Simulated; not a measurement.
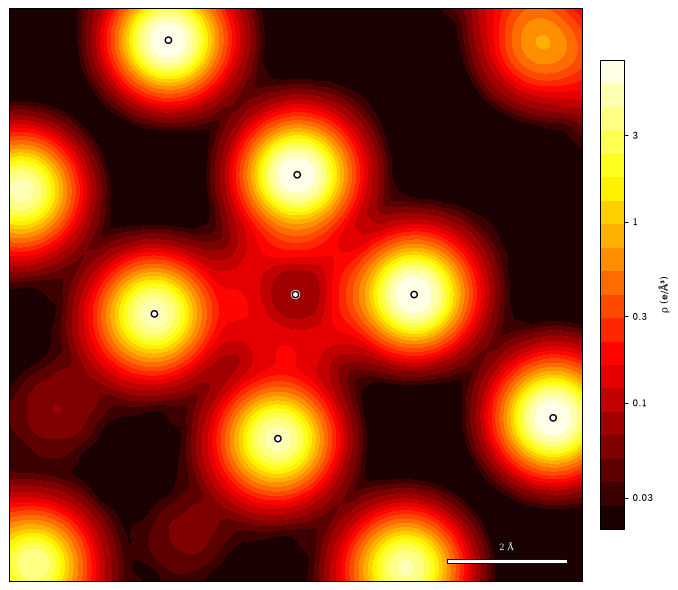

A point defect in Al2O3, in a 60-site supercell (relaxed): valence pseudo-density, on a plane through the defect site (centre) and two of its neighbours; periodic copies of the defect may show near the edges. Circles mark nuclei.

Host space group Pnnm; k mesh 2×2×1, Gaussian smearing of 0.05 eV; spin-polarised. The whole host distorts in the relaxation (its database cell isn't a minimum at this level), so more than the defect changes. The host cell comes from a database of computed structures, not from a measurement. Periodic copies of the defect are only 9.4 Å apart, so its states may overlap. The defect started at one place with small seeded moments; other sites and spin states weren't tried.

Computed with DFT PBE, scalar-relativistic, plane waves, PAW.

Question: Which defect is it: an oxygen vacancy, interstitial Al or interstitial H?

Answer: Interstitial Al: the cell holds an extra atom off the host sites. Counted by group (filled d shells left out), the cell holds 3 valence electrons more than the perfect one, and a moment of 1.0 μB.

Run times: 3.1 min (neutral defect) and 6.3 s (perfect supercell), on 4 threads of AMD EPYC 9R14 (Zen 4), with other jobs on the host.
